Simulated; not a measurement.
Convergence test: the plane-wave cutoff (density cutoff scaled with it) is varied and all else is held.
- system: Mo$_{2}$N (R-3m, 3 atoms in the cell)
- method: DFT r2SCAN, scalar-relativistic, plane waves, PAW; 18×18×18 k-mesh, Gaussian smearing of 0.1 eV
ΔE is the free energy less its value at the largest setting, 850 eV.
Dashed lines or grey bands mark the tolerance: 1 meV/atom.
Values: 150 eV, 200 eV, 250 eV, 300 eV, 350 eV, 380 eV, 460 eV, 500 eV, 520 eV, 600 eV, 700 eV and 850 eV.

How do the results converge (to 1 meV/atom)?

Answer. The free energy is within 1 meV/atom of the largest setting's value from 700 eV on. It is off by 15000 meV/atom at 150 eV, 12 meV/atom at 380 eV and 1.3 meV/atom at 600 eV (always above it). The smaller bases give higher energies, which fall towards the limit as the basis grows.

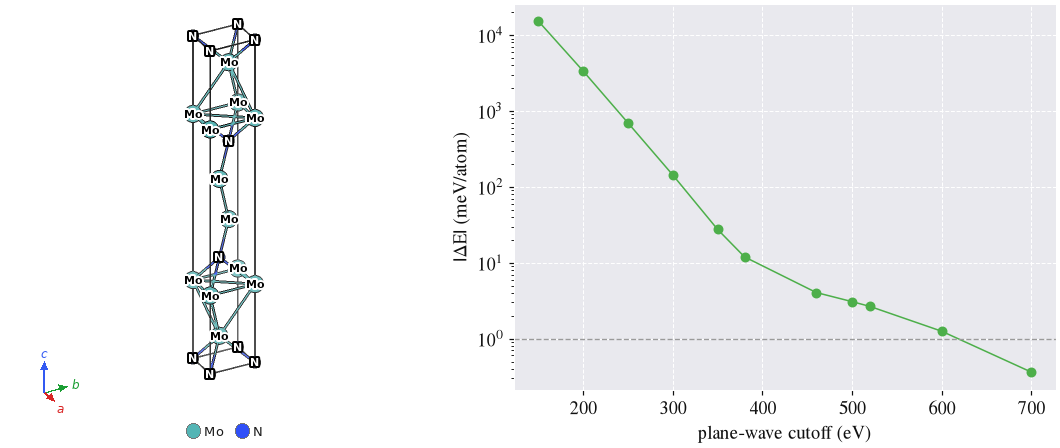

Beside the plot: the structure in its conventional cell.

Cost: 12 timed runs behind this (r2SCAN single point; inputs of 3 atoms) took 6.6 s to 1.8 min of wall time each (median 19 s), on one thread of Intel Xeon 6975P-C (Granite Rapids) or Intel Xeon at 2.5 GHz (Skylake/Cascade Lake). The hosts were shared, so the times are rough. The program was a development build.
